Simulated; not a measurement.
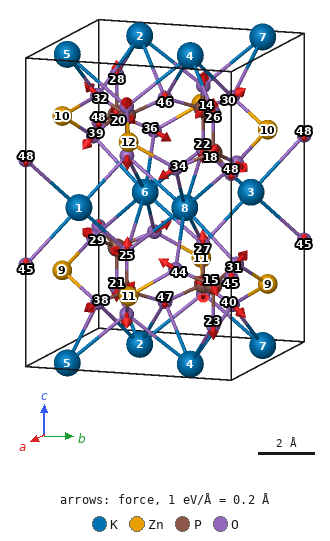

Starting geometry of a crystal of K₂ZnP₂O₇ (set up in P4_2/mnm) with the computed forces as red arrows. A ball-and-stick model of the cell of the calculation, seen slightly off an axis.

Level of theory: DFT, PBE, plane-wave PAW, default files, scalar-relativistic.

Input
```yaml
crystal:
  lattice:
    - [7.858, 0.0, 0.0]
    - [0.0, 7.858, 0.0]
    - [0.0, 0.0, 11.322]
  atoms:
    - { symbol: K, position: [0.8092, 0.1908, 0.5] }
    - { symbol: K, position: [0.3092, 0.3092, 0.0] }
    - { symbol: K, position: [0.1908, 0.8092, 0.5] }
    - { symbol: K, position: [0.6908, 0.6908, 0.0] }
    - { symbol: K, position: [0.851, 0.149, 0.0] }
    - { symbol: K, position: [0.351, 0.351, 0.5] }
    - { symbol: K, position: [0.149, 0.851, 0.0] }
    - { symbol: K, position: [0.649, 0.649, 0.5] }
    - { symbol: Zn, position: [0.5, 0.0, 0.25] }
    - { symbol: Zn, position: [0.5, 0.0, 0.75] }
    - { symbol: Zn, position: [0.0, 0.5, 0.25] }
    - { symbol: Zn, position: [0.0, 0.5, 0.75] }
    - { symbol: P, position: [0.1367, 0.1367, 0.2844] }
    - { symbol: P, position: [0.3633, 0.6367, 0.7844] }
    - { symbol: P, position: [0.8633, 0.8633, 0.2844] }
    - { symbol: P, position: [0.6367, 0.3633, 0.7844] }
    - { symbol: P, position: [0.6367, 0.3633, 0.2156] }
    - { symbol: P, position: [0.8633, 0.8633, 0.7156] }
    - { symbol: P, position: [0.3633, 0.6367, 0.2156] }
    - { symbol: P, position: [0.1367, 0.1367, 0.7156] }
    - { symbol: O, position: [0.1368, 0.1368, 0.1545] }
    - { symbol: O, position: [0.3632, 0.6368, 0.6545] }
    - { symbol: O, position: [0.8632, 0.8632, 0.1545] }
    - { symbol: O, position: [0.6368, 0.3632, 0.6545] }
    - { symbol: O, position: [0.6368, 0.3632, 0.3455] }
    - { symbol: O, position: [0.8632, 0.8632, 0.8455] }
    - { symbol: O, position: [0.3632, 0.6368, 0.3455] }
    - { symbol: O, position: [0.1368, 0.1368, 0.8455] }
    - { symbol: O, position: [0.2998, 0.0804, 0.3363] }
    - { symbol: O, position: [0.4196, 0.7998, 0.8363] }
    - { symbol: O, position: [0.7002, 0.9196, 0.3363] }
    - { symbol: O, position: [0.5804, 0.2002, 0.8363] }
    - { symbol: O, position: [0.7998, 0.4196, 0.1637] }
    - { symbol: O, position: [0.9196, 0.7002, 0.6637] }
    - { symbol: O, position: [0.2002, 0.5804, 0.1637] }
    - { symbol: O, position: [0.0804, 0.2998, 0.6637] }
    - { symbol: O, position: [0.7002, 0.9196, 0.6637] }
    - { symbol: O, position: [0.5804, 0.2002, 0.1637] }
    - { symbol: O, position: [0.2998, 0.0804, 0.6637] }
    - { symbol: O, position: [0.4196, 0.7998, 0.1637] }
    - { symbol: O, position: [0.2002, 0.5804, 0.8363] }
    - { symbol: O, position: [0.0804, 0.2998, 0.3363] }
    - { symbol: O, position: [0.7998, 0.4196, 0.8363] }
    - { symbol: O, position: [0.9196, 0.7002, 0.3363] }
    - { symbol: O, position: [0.0, 0.0, 0.3302] }
    - { symbol: O, position: [0.5, 0.5, 0.8302] }
    - { symbol: O, position: [0.5, 0.5, 0.1698] }
    - { symbol: O, position: [0.0, 0.0, 0.6698] }
kpoints:
  mp_grid: { grid: [3, 3, 2] }
scf:
  occupations: { method: fermi_dirac, width: 0.02 }
hamiltonian:
  xc: pbe
  pseudopotentials: { kind: paw }
output:
  forces: true
  stress: true
  populations: true
  efg:
    quadrupole_moments_barn: { K: 0.0603, Zn: 0.122, O: -0.02558 }
    contact_densities: true
relax:
  f_tol: 0.02
  max_steps: 60
```

Launched with:
```bash
dft run input.yaml --threads 1 --pin off --max-ram 3072MiB --backend cpu --events-out ev --progress --plain --runs-dir out
```

What follows when this structure is relaxed?

Answer. It isn't relaxed: the largest force vector, on O atoms, is 3.76 eV/Å. The final displacements follow the starting forces only in part (cosine between the two patterns 0.72). After 6 accepted moves (7 points after the start) the energy has fallen by 60.1 meV per atom. Largest force component: 3 eV/Å at the start, 0.0058 eV/Å at the end. The line search rejected the trial step at point 5 of the run, counted from 0. The largest moves, 0.10 Å, are those of 16 atoms (O29, O30, O31, O32 and others). O32 goes along [0 −2 3]. Largest moves by element: O 0.10 Å, K 0.05 Å, P 0.01 Å. Zn stays in place. The cell stays as it was. Some distances before and after: K1–O45 2.862 → 2.771 Å, P13–O29 1.478 → 1.549 Å, K1–O31 2.951 → 2.888 Å, K5–O32 2.849 → 2.790 Å. Bond angles that change, for instance: O33–Zn11–O35 120.1° → 114.2°, Zn12–O34–P18 126.5° → 121.2°, P18–O48–P20 142.3° → 137.7°. The space group stays P4_2/mnm (No. 136). Cost: 6.8 min on 1 thread of Intel(R) Xeon(R) Platinum 8259CL CPU @ 2.50GHz (Skylake/Cascade Lake), on a shared host, peak memory 1.7 GiB.
